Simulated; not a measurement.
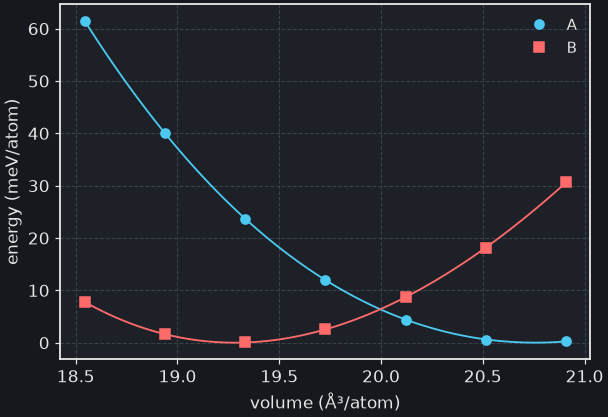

The figure compares two calculations of the energy against volume, each curve from its own zero. The first is for ZnS, space group F-43m (No. 216).

The cell holds 2 atoms.

Calculation: plane-wave DFT, no spin polarisation; energies at scaled volumes of the given cell, shape and fractions fixed, counted from the fit's minimum, third-order Birch-Murnaghan fit. Level: PBEsol0.

```json
{"setting": "k mesh", "value": "5×5×5"}
{"setting": "occupations", "value": "Fermi–Dirac"}
{"setting": "smearing width", "value": "0.05 eV"}
{"setting": "potentials", "value": "built-in PAW"}
{"setting": "wave cutoff", "value": "420 eV"}
{"setting": "density cutoff", "value": "1680 eV"}
```

In the second, the level changes from PBEsol0 to B3LYP.

### Which of A and B is the second calculation, and what did the change do?

A. The equilibrium volume rises from 19.28 to 20.76 Å³/atom (+7.7 %) and the bulk modulus falls from 82.4 to 68.4 GPa (−17 %).

For B3LYP, limits of the calculation: the functional was run on potentials made for another functional.

V0 and the bulk modulus come from third-order Birch–Murnaghan fits.

Timing: 16 timed runs behind this (inputs of 2 atoms) took 7.3 s to 1.9 min of wall time each (median 13 s), on 2 threads of Intel Xeon Platinum 8488C (Sapphire Rapids). The hosts were shared with other jobs. The program was a development build.
